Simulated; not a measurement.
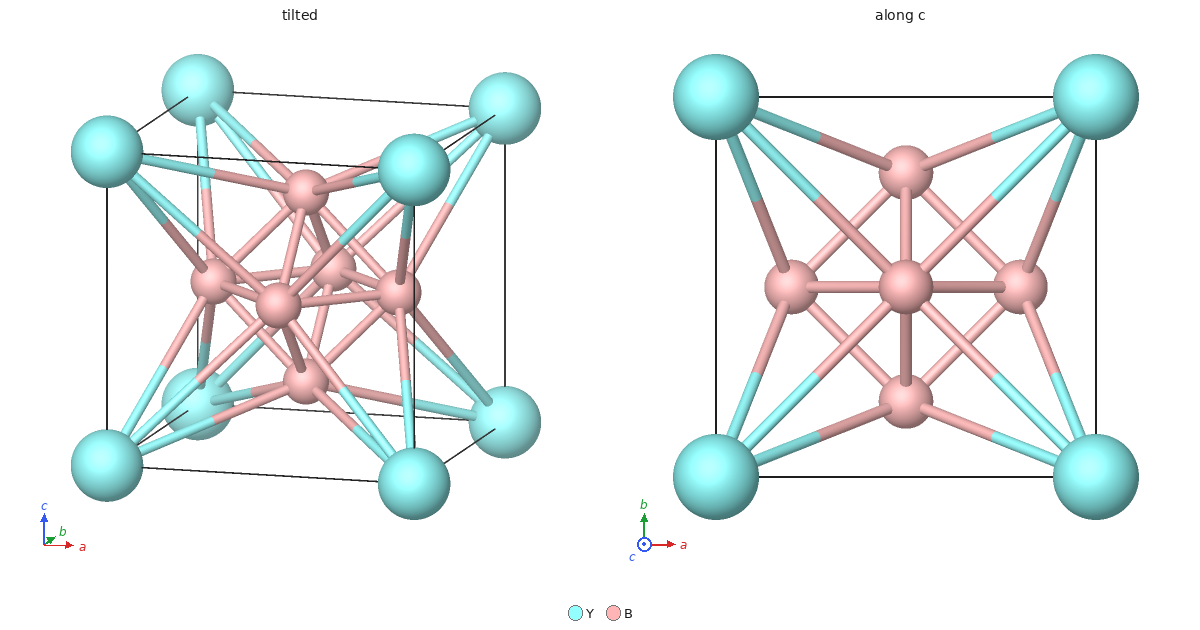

Drawn in the ball-and-stick manner and seen slightly off an axis and along the c axis. The box is the conventional unit cell; atoms on or close to its faces, edges and corners are drawn wherever they repeat.

YB$_{6}$, CaB₆ type, space group Pm-3m (No. 221), a = 4.098 Å, b = 4.098 Å, c = 4.098 Å, α = 90.00°, β = 90.00°, γ = 90.00°. It goes back to a structure as deposited in the Crystallography Open Database. Earlier steps of the study may have refined or changed the cell and positions. It was run through an electronic-structure code as a DFT input.

This one geometry was computed with an electronic-structure code (DFT, plane waves, PAW) at four levels of theory: PBE, LDA, r2SCAN and PBE with spin-orbit coupling.

Which level gives the highest pressure at this volume, and what does that say about its equilibrium volume?

Highest: PBE (0.0 GPa) and PBE with spin-orbit coupling (0.0 GPa), which points to the largest equilibrium volume. Lowest, with the smallest volume: LDA (-7.4 GPa). Levels within 0.5 GPa of each other can't be told apart.

How does the band gap change with the level of theory?

All levels give a metal.

Collect the results in a table.

| level | cutoff (eV) | k-mesh of the run's cell | gap (eV) | pressure (GPa) |
| --- | --- | --- | --- | --- |
| PBE | 420 | 10×10×10 | metal | 0.0 |
| LDA | 420 | 10×10×10 | metal | -7.4 |
| r2SCAN | 500 | 10×10×10 | metal | -1.1 |
| PBE with spin-orbit coupling | 420 | 10×10×10 | metal | 0.0 |

Gaps are taken on the k-mesh or band path of each run.

Wall time of the runs with 7 atoms in the input: PBE single point, 34 s; LDA single point, 34 s; r2SCAN single point, 46 s; PBE single point with spin-orbit coupling, 48 s. They ran on 2 threads of Arm Neoverse V1. Launch command: `dft run input.yaml --threads 2 --pin off --max-ram 5120MiB --backend cpu --events-out ev --progress --plain --runs-dir out`. Each time covers all that its run computed. The hosts were shared, so the times are rough. The program was a development build.
